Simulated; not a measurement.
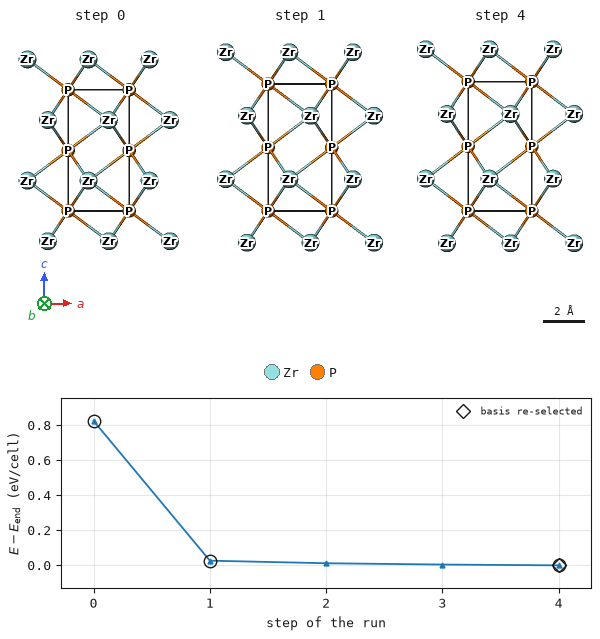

Frames of a relaxation of solid ZrP (a generated structure, set up in P6_3/mmc) (coarse preliminary run), marked on the history of the run. A ball-and-stick model of the cell of the calculation, seen along the b axis.

Case: N → P on all its sites, cell and atoms relaxed.

All numbers below come from an electronic-structure code, DFT PBEsol, scalar-relativistic, plane waves, PAW. (plane-wave cutoff 420 eV; k-point mesh 6 × 6 × 4; occupations gaussian; smearing width 0.1 eV; no spin polarisation; cell and atoms relaxed; force threshold 0.05 eV/Å; at most 60 steps)

Question: What happens along the run?

Answer: Over 3 accepted moves (4 points after the start) the energy falls by 0.825 eV per cell of the calculation. All forces vanish by symmetry, so only the cell relaxes. The pressure goes from 29.35 to 0.15 GPa. The SCF was repeated once at an unchanged geometry on a basis and grid sized afresh for the cell, which shifted the energy by 4.6 meV per cell of the calculation at most. No atom moves by more than 0.005 Å relative to the cell. Cell: a = b 3.468 → 3.616 Å (+4.3 %), c 5.963 → 6.363 Å (+6.7 %). Volume +16.0 %. Some distances before and after: Zr–Zr 3.468 → 3.616 Å, P–Zr 2.496 → 2.625 Å. The space group stays P6_3/mmc (No. 194). From step 0 to 1: volume +13.6 %, energy −0.798 eV per cell of the calculation. From step 1 to 4: volume +2.2 %, energy −26.7 meV per cell of the calculation.

```
step  E − E(0), meV/atom  pressure, GPa  volume, Å³/atom                      note
   0                0.00          29.35           15.523                          
   1             -199.61           3.45           17.627                          
   2             -203.29           0.78           17.915                          
   3             -205.15           0.07           18.014                          
   4             -206.29           0.15           18.014  same geometry, new basis
```

Run time: the PBEsol cell relaxation behind this (4 atoms in its input) took 28 s on one thread of AMD EPYC 7R43 (Zen 3), with a peak memory of 0.39 GiB. Command: `dft run input.yaml --threads 1 --pin off --max-ram 2560MiB --backend cpu --events-out ev --progress --plain --runs-dir out`. The host was shared, and the program was a development build.
